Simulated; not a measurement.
Ti: single-point calculation

The run: single-point calculation of Ti (2 atoms in the cell). Method and program: DFT, PBE, plane waves, PAW, spin-polarised.

The structure derives from an entry of the Crystallography Open Database. It belongs to a series of runs on one base structure; here: default search for lower states, PAW files. Figures and captions count atoms from 1; the log counts them from 0 in places.

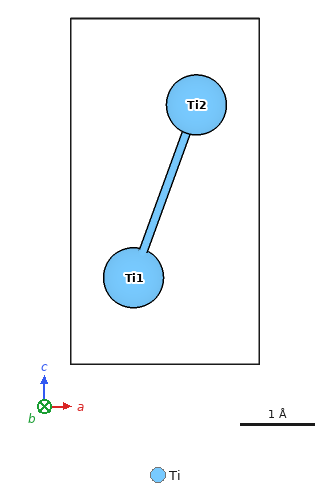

*The structure (ball-and-stick view of the cell of the calculation, along the b axis; atoms are numbered from 1 in the order of the input).*

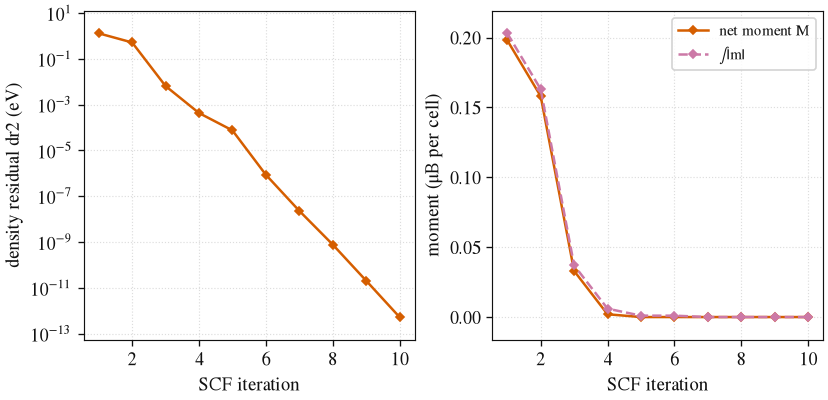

*Convergence of the self-consistent field: density residual dr2 and magnetic moment against the SCF iteration.*

The residual falls at every step. The net moment goes from 0.2 to 0.0 μB per cell, and ∫|m| falls to zero.

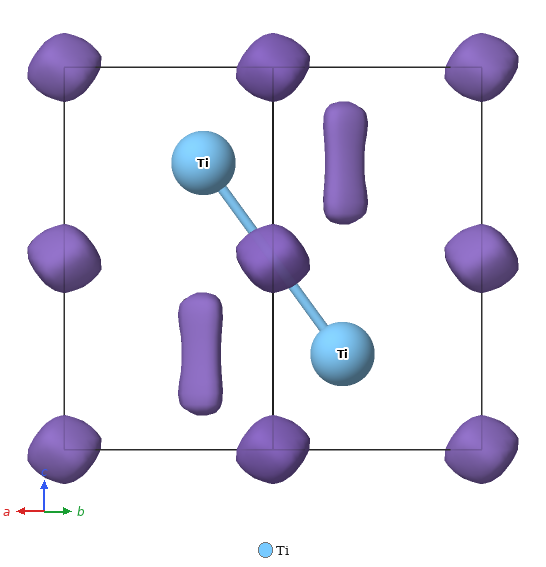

*Isosurface of the electron localisation function at 0.65 (purple), seen along [110]. Only the valence region is drawn (cores and ρ < 0.01 e/Å³ removed). Sticks mark near contacts. The outline is the cell set on symmetry axes.*

Profiles from the grid: Ti–Ti (2.89 Å): the ELF is about 0.20 at the midpoint; no shared electron pair. Ti–Ti (2.95 Å): the ELF is about 0.25 at the midpoint (no shared electron pair). The plotted fields are those of the smooth pseudo-waves, so they aren't physical inside the PAW spheres.

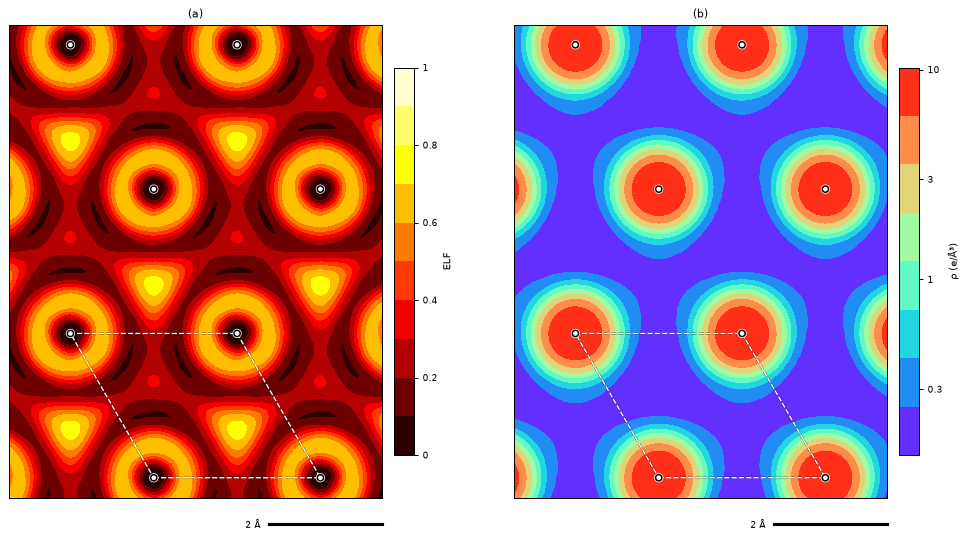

*(a) ELF; (b) valence charge density (pseudo) on the (001) plane of the conventional cell. Circles mark the nuclei in the plane (Ti).*

Atoms in the plane: Ti. Ti–Ti (2.95 Å): ρ is about 0.19 e/Å³ halfway; the ELF is about 0.25 at the midpoint; no localised pair between them. Away from the nuclei the density in this plane falls to 0.15 e/Å³ at its lowest. The strong features right at Ti lie inside the PAW spheres (semicore, d or f shells) and say nothing about bonding.

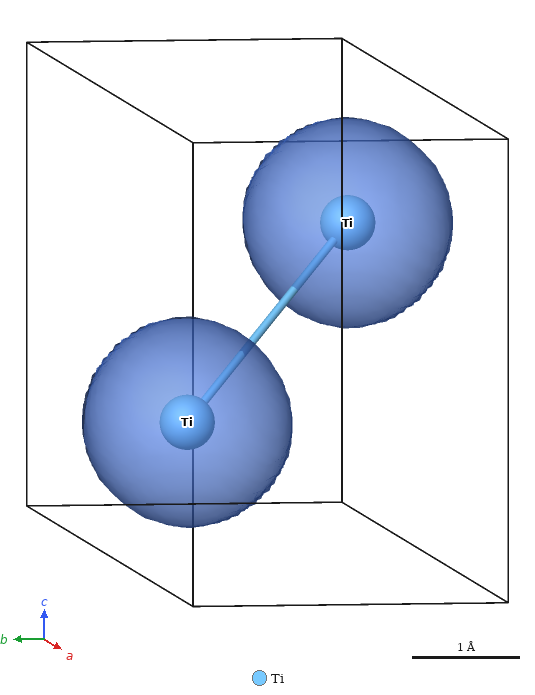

*Isosurface of the valence electron density at 0.4 e/Å³ (blue), seen at an oblique angle. Sticks mark near contacts. The outline is the cell set on symmetry axes.*

At this value the density breaks into separate islands; it holds about 75 % of the electrons treated as valence (semicore included). It is pinched off along the Ti–Ti (2.89 Å) and Ti–Ti (2.95 Å) contacts. On the grid the lowest density along these lines, outside the cores, is 0.19 e/Å³ (Ti–Ti, 2.89 Å) and 0.19 e/Å³ (Ti–Ti, 2.95 Å).

These pictures come from the run below.

Input file:
```yaml
crystal:
  lattice:
    - [2.95, 0.0, 0.0]
    - [-1.475, 2.5547749412, 0.0]
    - [0.0, 0.0, 4.68]
  atoms:
    - { symbol: Ti, position: [0.3333333333, 0.6666666667, 0.25], spin: 1.0 }
    - { symbol: Ti, position: [0.6666666667, 0.3333333333, 0.75], spin: 1.0 }
magnetization:
  spin_polarized: true
kpoints:
  mp_grid: { grid: [13, 13, 7] }
scf:
  occupations: { method: fermi_dirac, width: 0.05 }
  lower_state_search: light
hamiltonian:
  xc: pbe
  pseudopotentials: { kind: paw }
output:
  forces: true
  stress: true
  eigenvalues: true
  write_density: true
  write_potential: true
  elf: true
  volumetric_format: npy
```

Launch command:
```bash
dft run input.yaml --threads 1 --pin off --max-ram 3072MiB --backend cpu --events-out ev --progress --plain --runs-dir out
```

Log:
```
Engine: dft, aarch64-unknown-linux-gnu
Pseudopotentials: kind: paw
Pseudopotential: Ti, paw, valence charge 12, recommended cutoff 420 eV (normal), Ti.paw
Functional definition: PBE
  parameter kappa = 0.804
  parameter beta = 0.06672455060314922
  exchange = pbe_x(kappa = kappa, mu = beta*pi^2/3)
  correlation = pbe_c(beta = beta)
Crystal: 2 atoms, lattice volume = 35.271 Å³
Basis set: ecut = 420 eV, 687 PW (Γ), exchange–correlation on 40×40×64 points (8 copies of the dense FFT grid, shifted against one another)
Bands: 17, of which v1, the nominal top of the filled ones, is band 12 counted from 1 (11 counted from 0)
Symmetry: 24 space group operations
Space group: P63/mmc (ITA 194), of the structure as read, at distance tolerance 3.3e-5 Å
Magnetic group: BNS 194.263 (UNI 1493), of the structure as read, at distance tolerance 3.3e-5 Å
k-points: 84 of 1183
Non-local potential: Ti, projectors of the file, l = 0: 3, l = 1: 2, l = 2: 3, l = 3: 1
PAW form: soft (Blöchl's): semilocal exchange-correlation on the pseudo side does not see the compensation charge
PAW one-centre angular grid: Ti, 590 points (default); XC on 64 Gauss nodes
Initial density: superposition of atomic densities (chi_scale 0.1, normalization cell)
Starting moments: Σ|m| = 2 μB on 2 of 2 sites
Initial wavefunctions: pseudopotential atomic-orbital guess
Functional: x = pbe(κ = 0.804, μ = 0.2195149727645171), c = pbe(β = 0.06672455060314922)
SCF iter   1: F=—  HF=-5000.207824 eV  |F-HF|=—  |Δ(HF+E_count)|=         —  Δρ=7.49e-2 (↑7.49e-2 ↓3.17e-2)  dr2=1.30e0  dr2_m=7.93e-1  M=0.198 μB ∫|m|=0.203 μB  β_m=0.30  ethr=3.10e-3  ⟨swp⟩=4.3  Hψ=11917  notcnv=0
Mixer restart at iter 1: flushing history
preconditioner: auto → none  [metal: Δε(μ)=0.015 eV  Ē_g=3.669 eV  σ=0.050 eV  W_gap=0.07  n_scr=8 (ndim 8)  ℏωp=17.7 eV  f_vac=0.000  D(μ)=1.79/eV (n_scr^D=22)  sad-step TF]
SCF iter   2: F=—  HF=-4999.577069 eV  |F-HF|=—  |Δ(HF+E_count)|=   6.31e-1  Δρ=5.06e-2 (↑5.06e-2 ↓2.56e-2)  dr2=5.18e-1  dr2_m=4.13e-1  M=0.158 μB ∫|m|=0.163 μB  β_m=0.61  ethr=3.10e-3  ⟨swp⟩=2.0  Hψ=4952  notcnv=0  defer=1
SCF iter   3: F=—  HF=-4999.319205 eV  |F-HF|=—  |Δ(HF+E_count)|=   2.58e-1  Δρ=6.76e-3 (↑6.76e-3 ↓4.50e-3)  dr2=6.50e-3  dr2_m=9.22e-3  M=0.033 μB ∫|m|=0.037 μB  β_m=0.67  ethr=2.16e-3  ⟨swp⟩=2.0  Hψ=4299  notcnv=0  defer=1
SCF iter   4: F=—  HF=-4999.338610 eV  |F-HF|=—  |Δ(HF+E_count)|=   1.94e-2  Δρ=7.83e-4 (↑4.13e-4 ↓7.83e-4)  dr2=4.32e-4  dr2_m=2.26e-5  M=0.002 μB ∫|m|=0.006 μB  β_m=0.83  ethr=2.71e-5  ⟨swp⟩=2.7  Hψ=5569  notcnv=0  defer=1
SCF iter   5: F=—  HF=-4999.339397 eV  |F-HF|=—  |Δ(HF+E_count)|=   7.88e-4  Δρ=2.63e-4 (↑2.63e-4 ↓2.42e-4)  dr2=7.54e-5  dr2_m=5.02e-7  M=0.000 μB ∫|m|=0.001 μB  β_m=0.77  ethr=1.80e-6  ⟨swp⟩=2.0  Hψ=5403  notcnv=0  defer=1
SCF iter   6: F=—  HF=-4999.339386 eV  |F-HF|=—  |Δ(HF+E_count)|=   1.13e-5  Δρ=4.52e-5 (↑4.52e-5 ↓3.05e-5)  dr2=8.76e-7  dr2_m=1.88e-7  M=0.000 μB ∫|m|=0.001 μB  β_m=0.88  ethr=3.14e-7  ⟨swp⟩=3.0  Hψ=5361  notcnv=0  defer=1
SCF iter   7: F=—  HF=-4999.339386 eV  |F-HF|=—  |Δ(HF+E_count)|=   2.92e-7  Δρ=1.17e-5 (↑1.17e-5 ↓8.46e-6)  dr2=2.33e-8  dr2_m=2.67e-8  M=0.000 μB ∫|m|=0.000 μB  β_m=0.94  ethr=3.65e-9  ⟨swp⟩=2.6  Hψ=5072  notcnv=0  defer=1
SCF iter   8: F=—  HF=-4999.339386 eV  |F-HF|=—  |Δ(HF+E_count)|=   6.29e-8  Δρ=1.48e-6 (↑1.48e-6 ↓8.26e-7)  dr2=7.88e-10  dr2_m=2.76e-10  M=0.000 μB ∫|m|=0.000 μB  β_m=0.97  ethr=9.71e-11  ⟨swp⟩=2.0  Hψ=4796  notcnv=0  defer=1
SCF iter   9: F=—  HF=-4999.339386 eV  |F-HF|=—  |Δ(HF+E_count)|=  8.13e-10  Δρ=2.29e-7 (↑1.04e-7 ↓2.29e-7)  dr2=2.09e-11  dr2_m=5.48e-12  M=0.000 μB ∫|m|=0.000 μB  β_m=0.98  ethr=3.28e-12  ⟨swp⟩=2.0  Hψ=4620  notcnv=0  defer=1
SCF iter  10: F=-4999.339386 eV  HF=-4999.339386 eV  |F-HF|=2.73e-12  |Δ(HF+E_count)|=  2.46e-11  Δρ=4.44e-8 (↑4.44e-8 ↓3.28e-8)  dr2=5.37e-13  dr2_m=2.74e-13  M=0.000 μB ∫|m|=0.000 μB  ethr=1.00e-12  ⟨swp⟩=3.1  Hψ=10710  notcnv=0
SCF 1 converged in 10 iterations: F = -4999.339386 eV  dr2 = 5.37e-13
  greatest PAW one-centre occupation: 0.999 electrons in one spin orbital (limit 2), on the Ti atom at site 1 (counted from 0), in its partial waves of l = 0
WARN: the starting moments were not kept: the SCF closed with an absolute magnetisation of 7.1e-7 μB, where they sum to 2 μB in size (2 sites). That is at most 0.1 of that sum. Measured as dr2_m measures the in/out step, that magnetisation stands 5.7e-14 eV from none, at or under the dr2_threshold of 1.0e-7 eV: it is no larger than a step whose dr2_m would equal this threshold. The system may hold no moment; this SCF shows only that its start led to no more than that. To try another start: raise the starting moments (crystal.atoms[].spin, magnetization.per_species, magnetization.initial_magnetization, or on a non-collinear deck that types none of these the spinor_matrix: blocks that start its atoms; where the total moment is fixed, keep their sum and leave initial_magnetization as it is; typed ones take the place of any that the run laid by itself, positive ones on a crystal's lanthanoids without a Hubbard term where scf.initial_density.shell_occupations: [] is typed) or, if the notice of its spin-set hold's release reads "site moments contracting" or "site moments show no strong build", lengthen the hold (scf.mixing.spin_hold: { on: { confirm: 4 } }). Each may lead to a state that holds a moment. A second SCF, from the converged charge density, with the starting moments and any scf.initial_density.shell_occupations laid on it anew, would have followed, and was not run: the deck does not ask for one (magnetization.retry_lost_moments is false, the default). To let it run, set magnetization.retry_lost_moments: true and run the deck again, where that key's refused combinations let it; where memory then withholds it, that run's warning says so.
SCF converged after 10 iterations
Magnetization: 0.0000 μB (12.0000 up, 12.0000 down)
Absolute magnetization: 0.0000 μB (∫|ρ↑−ρ↓|, with the PAW one-centre terms)
Spin contamination: 0.0000 ħ² per cell (⟨S²⟩ above its minimum at these occupations)
Per-site moments (μB) at R_I (Å): [(6.370994341697874e-8, 1.1938603286741447), (6.370994322898986e-8, 1.1938603286741447)]
Free energy (F): -4999.339386 eV
Harris-Foulkes:  -4999.339386 eV  (|F-HF|=2.73e-12)
Internal energy: -4999.321244 eV  (E = F + TS)
E sigma→0 (E₀):  -4999.330315 eV
Entropy (-TS):   -0.018143 eV (-9.071 meV/atom)
Fermi energy:    13.148173 eV
--- Per-component energies (eV) ---
  E_band       = -320.996265
  E_kinetic    = 543.916680
  E_local      = -1642.279029  (includes V_loc(G=0)·N_el)
  E_nonlocal   = 16.010430
  E_hartree    = 673.180693
  E_xc         = -194.679945
  E_vxc        = -243.526693  (∫ρ·V_xc dr)
  E_paw        = -2094.991455  (= ΣΔE_a)
  E_vpaw       = -341.479288  (= ΣTr[D̂ρ^β])
  E_aug_tail   = 0.000247  (compensation charges beyond the density's cutoff)
  E_ewald      = -2300.478866
  E_smearing   = -0.018143  (= −TS)
  E_closure    = 0.000000  (closes the sum)
  Σ components = -4999.339386   (vs F -4999.339386, Δ=0.00e0)
--- Forces (eV/Å), atoms counted from 1 ---
  atom   1  Ti     0.00000000     0.00000000    -0.00000000
  atom   2  Ti     0.00000000    -0.00000000     0.00000000
  max |Σ_I F_I| component: 0.00e0 eV/Å
--- Stress (GPa, compression-positive) ---
       -1.407318       0.000000       0.000000
       -0.000000      -1.407318      -0.000000
        0.000000      -0.000000      -1.669941
  P = ⅓ Tr σ = -1.4949 GPa (-14.949 kbar)
--- Band table (eV; the first three rows and the last of 168) ---
  k-point 0 ↑: bands = ["-43.6983", "-43.5693", "-20.2853", "-19.6704", "-19.6704", "-19.6101", "-19.5745", "-19.5745", "6.9909", "10.4945", "13.8494", "13.9133", "13.9133", "14.0115", "14.3992", "14.3992", "14.7537"]
  k-point 1 ↑: bands = ["-43.6919", "-43.5757", "-20.2531", "-19.6657", "-19.6657", "-19.6449", "-19.5793", "-19.5793", "7.1601", "10.3972", "13.5829", "13.8400", "13.8400", "13.9188", "14.3101", "14.3101", "14.9342"]
  k-point 2 ↑: bands = ["-43.6742", "-43.5938", "-20.1623", "-19.7415", "-19.6524", "-19.6524", "-19.5926", "-19.5926", "7.6482", "10.0034", "13.1882", "13.6711", "13.7554", "13.7554", "14.1063", "14.1063", "15.3170"]
  k-point 83 ↓: bands = ["-43.5593", "-43.5565", "-20.1089", "-20.1027", "-19.9426", "-19.8967", "-19.7104", "-19.7007", "11.6889", "11.7299", "12.1908", "12.3238", "12.8844", "12.9936", "14.6527", "14.9782", "16.2173"]
```

File v_z.tsv:
```
# z_ang	v_es[eV]	v_tot_up[eV]	v_tot_dn[eV]
# format = dft-planar-average/11
# xc	pbe
# density_cutoff_ev	1680
# datasets	Ti=:simpson_from_first_knot:soft
# lattice	2.950000000	0.000000000	0.000000000
# lattice	-1.475000000	2.554774941	0.000000000
# lattice	0.000000000	0.000000000	4.680000000
# sites	2
# site	22	0.000000000	1.703183294	1.170000000
# site	22	1.475000000	0.851591647	3.510000000
0.000000	1.273239e1	3.324708e0	3.324712e0
0.146250	1.235034e1	2.941732e0	2.941735e0
0.292500	1.099541e1	1.370492e0	1.370495e0
0.438750	8.739659e0	-1.452146e0	-1.452144e0
0.585000	6.152926e0	-4.831110e0	-4.831110e0
0.731250	3.781492e0	-8.007534e0	-8.007534e0
0.877500	1.988025e0	-1.044079e1	-1.044079e1
1.023750	9.062890e-1	-1.193164e1	-1.193164e1
1.170000	5.483580e-1	-1.242316e1	-1.242316e1
1.316250	9.062890e-1	-1.193164e1	-1.193164e1
1.462500	1.988025e0	-1.044079e1	-1.044079e1
1.608750	3.781492e0	-8.007534e0	-8.007534e0
1.755000	6.152926e0	-4.831110e0	-4.831110e0
1.901250	8.739659e0	-1.452146e0	-1.452144e0
2.047500	1.099541e1	1.370492e0	1.370495e0
2.193750	1.235034e1	2.941732e0	2.941735e0
2.340000	1.273239e1	3.324708e0	3.324712e0
2.486250	1.235034e1	2.941732e0	2.941735e0
2.632500	1.099541e1	1.370492e0	1.370495e0
2.778750	8.739659e0	-1.452146e0	-1.452144e0
2.925000	6.152926e0	-4.831110e0	-4.831110e0
3.071250	3.781492e0	-8.007534e0	-8.007534e0
3.217500	1.988025e0	-1.044079e1	-1.044079e1
3.363750	9.062890e-1	-1.193164e1	-1.193164e1
3.510000	5.483580e-1	-1.242316e1	-1.242316e1
3.656250	9.062890e-1	-1.193164e1	-1.193164e1
3.802500	1.988025e0	-1.044079e1	-1.044079e1
3.948750	3.781492e0	-8.007534e0	-8.007534e0
4.095000	6.152926e0	-4.831110e0	-4.831110e0
4.241250	8.739659e0	-1.452146e0	-1.452144e0
4.387500	1.099541e1	1.370492e0	1.370495e0
4.533750	1.235034e1	2.941732e0	2.941735e0
```

Key numbers:

| quantity | value |
| --- | --- |
| outcome | converged |
| space group (tolerance 0.01 Å) | P6₃/mmc (194) |
| electrons treated | 24 |
| free energy | −4999.3394 eV |
| Fermi energy | 13.148 eV |
| net moment of the cell | 0.00 μB |
| integrated absolute moment | 0.00 μB |
| pressure | −1.49 GPa |
| largest force (length of the vector) | under 0.001 eV/Å |
| hardware | 1 thread of Arm Neoverse N1, 24 GiB of memory available, shared host |
| wall time | 14 s |
| peak memory | 0.38 GiB |

Remarks:

Settings noted for this run: default search for lower states, PAW files. The program warns: starting moments were lost or changed.
